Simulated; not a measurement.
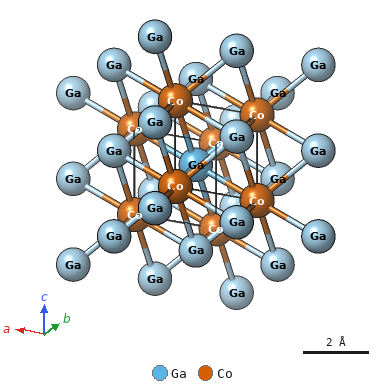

We look at a ball-and-stick model of the crystal from a general direction. The conventional unit cell is outlined; an atom on or near a face, edge or corner is repeated at each equivalent position. Bonds that leave the box are completed with the atoms at their other ends, in fainter colours.

The bonds drawn are Co–Ga up to 2.76 Å (cut-off distances).

> Formula?

GaCo. The cell holds 1 Ga, 1 Co, counting shared atoms by their share.

> Identify the Bravais lattice.

Primitive cubic.

> Determine the space group.

Pm-3m (No. 221), with Ga on 1b and Co on 1a.

> Which known structure type is this?

Caesium chloride (CsCl, B2) type.

> To which atoms is each Co bonded?

Eight Ga in a cubic arrangement at about 2.5 Å.

> What extended units do the bonds make?

The bonds build a three-dimensional framework.

Source of the structure: a structure listed in the Materials Project. Earlier steps of the study may have refined or changed the cell and positions. An electronic-structure calculation with the program was run on it.

At this level of theory the cell isn't at rest (compressed, at 7 GPa), so its distances can differ from those at equilibrium, the more so the softer the solid.

The PBE single point behind this (2 atoms in its input) took 2.8 s of wall time on one thread of Arm Neoverse V1, with a peak memory of 0.28 GiB. Command: `dft run input.yaml --threads 1 --pin off --max-ram 2560MiB --backend cpu --events-out ev --progress --plain --runs-dir out`. The host was shared, so the time is rough. The program was a development build.
